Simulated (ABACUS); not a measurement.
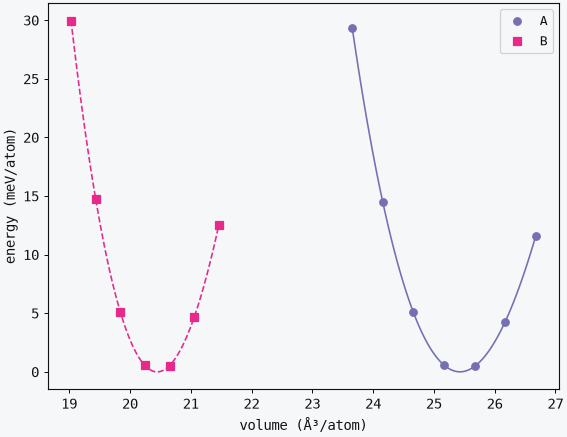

The figure compares two calculations of the energy against volume, each curve from its own zero. The first is for AlP, space group F-43m (No. 216).

The cell holds 2 atoms.

Computed with ABACUS 3.10.1: DFT in plane waves or numerical atomic orbitals with pseudopotentials, no spin polarisation; energies at scaled volumes of the given cell, shape and fractions fixed, counted from the fit's minimum, third-order Birch-Murnaghan fit. Level: PBEsol.

| setting | value |
| --- | --- |
| k mesh | 8×8×8 |
| occupations | Fermi–Dirac |
| smearing width | 0.05 eV |
| potentials | PseudoDojo NC SR 0.4.1 PBEsol standard |
| wave cutoff | 598.6 eV |
| density cutoff | 2395 eV |
| program settings | basis pw |

In the second, Al is replaced by In on all its sites, which gives InP in the same structure. The second calculation uses wave cutoff 966.004 eV.

Which of A and B is the second calculation, and what did the change do?

A. The equilibrium volume rises from 20.45 to 25.43 Å³/atom (+24 %) and the bulk modulus falls from 86.7 to 66.5 GPa (−23 %).

V0 and the bulk modulus come from third-order Birch–Murnaghan fits.

Run times: 16 timed runs behind this (PBEsol equation of state; inputs of 2 atoms) needed 2.6 to 32 s of wall time each (median 4.4 s), on 4 MPI ranks of AMD EPYC 7R43 (Zen 3) or Intel Xeon 6975P-C (Granite Rapids). Launch command: `OMP_NUM_THREADS=1 mpirun -np 4 abacus > log`. The hosts were shared with other jobs.
